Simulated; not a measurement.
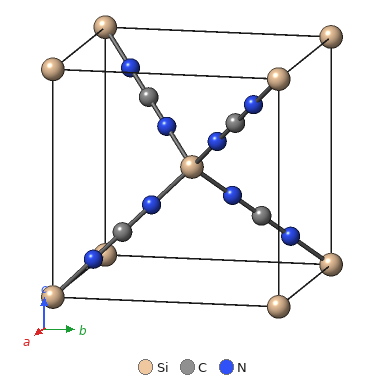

System: SiC₂N₄, space group Pn-3m (No. 224). The picture shows the conventional cell.

The given structure:
```
Si C N
1.0
     6.63053    0.00000    0.00000
     0.00000    6.63053    0.00000
     0.00000    0.00000    6.63053
Si C N
2 4 8
Direct
  0.00000 0.00000 0.00000
  0.50000 0.50000 0.50000
  0.75000 0.75000 0.75000
  0.75000 0.25000 0.25000
  0.25000 0.25000 0.75000
  0.25000 0.75000 0.25000
  0.85457 0.85457 0.85457
  0.64543 0.35457 0.35457
  0.14543 0.14543 0.85457
  0.35457 0.64543 0.35457
  0.85457 0.14543 0.14543
  0.64543 0.64543 0.64543
  0.14543 0.85457 0.14543
  0.35457 0.35457 0.64543
```

Computed with an electronic-structure code: infrared-active and silent optical phonons at the zone centre of an insulator with atoms at rest in the given cell, intensity summed over the level, zero macroscopic field, imaginary frequencies are negative; PAW. Level: LDA, no spin polarisation.

```
    setting   value
wave cutoff  420 eV
     k mesh   4×4×4
occupations   fixed
   pressure   0 GPa
```

Describe the result: the infrared spectrum of the zone-centre phonons.

Three modes are imaginary, the softest at 22.6i cm⁻¹, so the structure is dynamically unstable. The strongest infrared line is at 2274.3 cm⁻¹, followed by 789.8 (31 % of it).

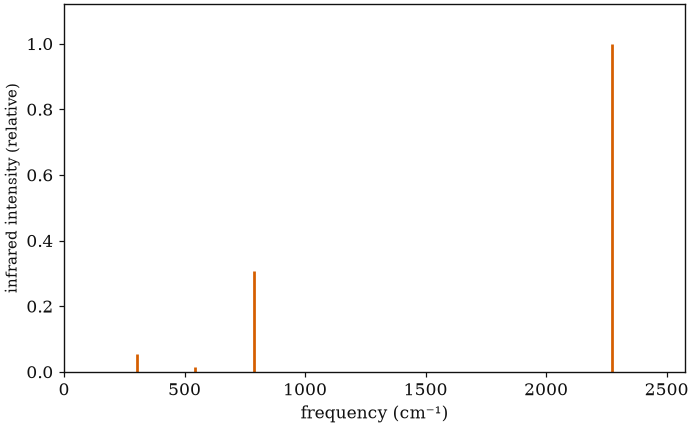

The spectrum is scaled to its strongest line. These are zero-field (TO) frequencies; inactive modes don't show. Modes with imaginary frequency are left out of the spectrum.

The LDA phonon run behind this took 2.2 min of wall time on 4 threads of Intel Xeon at 2.5 GHz (Skylake/Cascade Lake), with a peak memory of 1.6 GiB. Launch command: `dft run input.yaml --threads 4 --pin off --max-ram 12288MiB --backend cpu --events-out ev --progress --plain --runs-dir out`. The host was shared, so the time is rough. The program was a development build.
